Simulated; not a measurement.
CrO$_{2}$

```xyz
6
Lattice="4.5302 0.0000 0.0000 0.0000 4.5302 0.0000 0.0000 0.0000 3.0346" Properties=species:S:1:pos:R:3 pbc="T T T"
Cr    2.2651    0.0000    2.3110
Cr    0.0000    2.2651    0.7236
O     3.6164    3.1789    2.2650
O     0.9138    1.3513    2.2650
O     1.3513    3.6164    0.7696
O     3.1789    0.9138    0.7696
```

Space group P-42₁m; a cell that goes back to a database of computed crystals (as listed there, or changed since), not necessarily the ambient phase; not relaxed (largest force 0.6 eV/Å); computed pressure about −16 GPa in this cell; spin-polarised.

These are results of Kohn-Sham DFT of a periodic cell, PBE, built-in PAW, not measurements.

The density is the valence pseudo-density of a PAW calculation; it isn't the true density close to the nuclei.

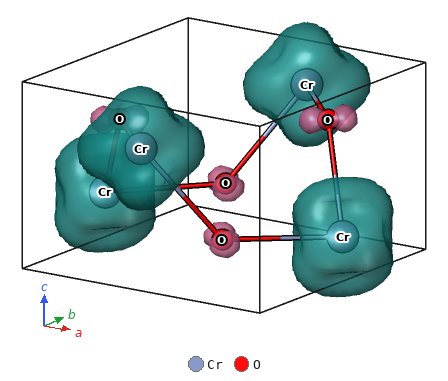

Figure 1. Isosurfaces of the spin density (up minus down) at +0.15 (teal) and −0.15 e/Å³ (pink), seen at an oblique angle. Sticks mark near contacts.

Q: Where is the spin, and how is it ordered?

A: The largest spin moments sit on Cr: +1.8 μB (×2) in one cell of 6 atoms, with smaller moments on O (up to −0.10 μB): parallel main moments (a ferromagnetic arrangement) in this solution. The cell of the calculation (6 atoms) carries 4.0 μB of net spin moment.

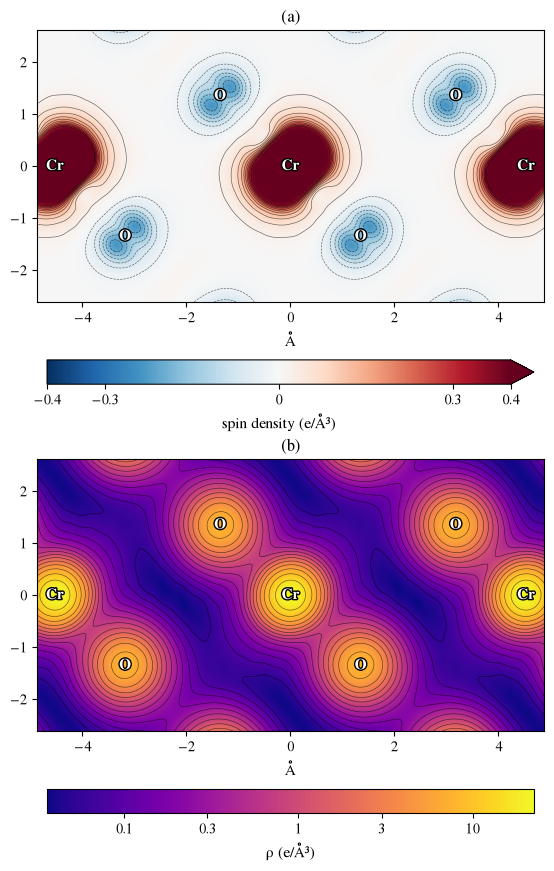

Figure 2. (a) magnetisation density (up minus down); (b) valence pseudo-density on the (001) plane of the conventional cell.

Q: Interpret the plot.

A: Atoms in the plane: Cr and O.
Cr–O (1.91 Å): ρ is about 0.75 e/Å³ halfway.
Between the atoms the lowest density in this plane is 0.04 e/Å³.

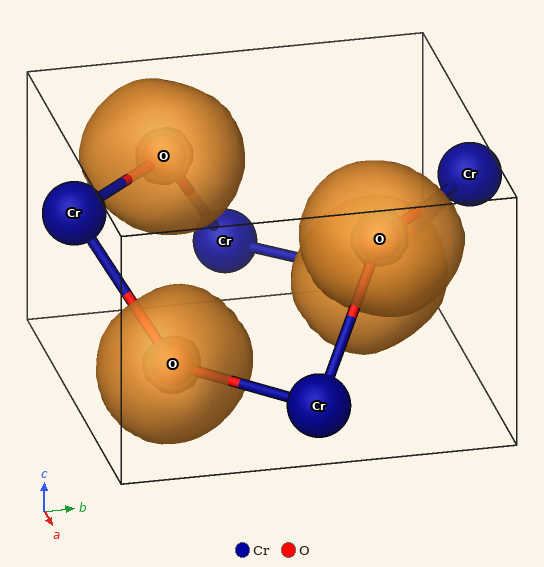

Figure 3. Isosurface of the ELF at 0.65 (orange), seen at an oblique angle. Core shells and regions of very low density are left out. Sticks mark near contacts.

Q: Describe the localisation domains.

A: The surface consists of four regions wrapped around O (the valence shell of each), counted in one cell of 6 atoms. Any copies at cell faces, edges or corners count once. Along the contacts the grid gives the following. Cr–O (1.91 Å): the ELF peaks at about 0.85 in the valence shell of O, 0.6 Å from its nucleus, and is about 0.20 at the midpoint: no localised pair shows between them. Cr–O (1.97 Å): the ELF peaks at about 0.85 in the valence shell of O, 0.6 Å from its nucleus, and is about 0.20 at the midpoint: no shared electron pair shows on this line.

Q: Metal or insulator at this level of theory?

A: It has no gap at the Fermi level in this calculation; for some compounds with open d or f shells that is a failure of the functional, or of the magnetic order tried, and not a property.

Run time: the PBE single point behind this (6 atoms in its input) took 9.2 s of wall time on 2 threads of Intel Xeon Platinum 8581C (Emerald Rapids), with a peak memory of 0.5 GiB. Launch command: `dft run input.yaml --threads 2 --pin off --max-ram 5120MiB --backend cpu --events-out ev --progress --plain --runs-dir out`. The host was shared, so the time is rough. The program was a development build.
